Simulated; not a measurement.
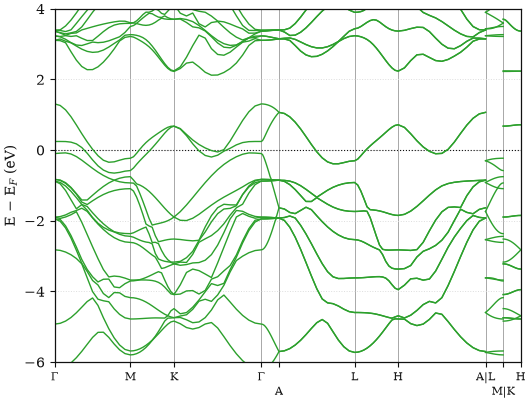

Band structure. Energies are counted from the Fermi level.

**Which of these calculations gave it?**
A. TaSe₂, space group P6_3/mmc (No. 194), 6 atoms in the cell (a = 3.430 Å, c = 12.710 Å (hexagonal axes)); PBE
B. bcc Na, space group Im-3m (No. 229), 1 atom in the primitive cell (cubic a = 4.282 Å); HSE06
C. Al₂O₃, space group R-3, 10 atoms in the primitive cell, relaxed with r2SCAN (a = 4.802 Å, c = 13.405 Å (hexagonal axes)); PBE

A. A metal: 2 bands cross the Fermi level along this path. At H the nearest levels lie 1.85 eV below and 0.72 eV above the Fermi level. A hexagonal (primitive) lattice: the path Γ–M–K–Γ–A–L–H–A|L–M|K–H runs through the special points of its Brillouin zone.

Computed with an electronic-structure code: PBE, built-in PAW, no spin polarisation, no spin-orbit coupling, 7×7×2 k mesh, 420 eV cutoff, Fermi-Dirac smearing of 0.05 eV.

Spin-orbit coupling is left out, which matters for Ta and Se. The k mesh is thin for a metal, so its Fermi level is uncertain. The cell is at 3 GPa in this functional.

Wall time of the runs: PBE band structure (2 runs, 6 to 10 atoms), 3.5 to 22 s each on 2 to 4 threads; HSE06 band structure, 26 s on 2 threads. They ran on Arm Neoverse V1 or Arm Neoverse V2. This isn't a like-for-like benchmark. The hosts were shared, and the program was a development build.
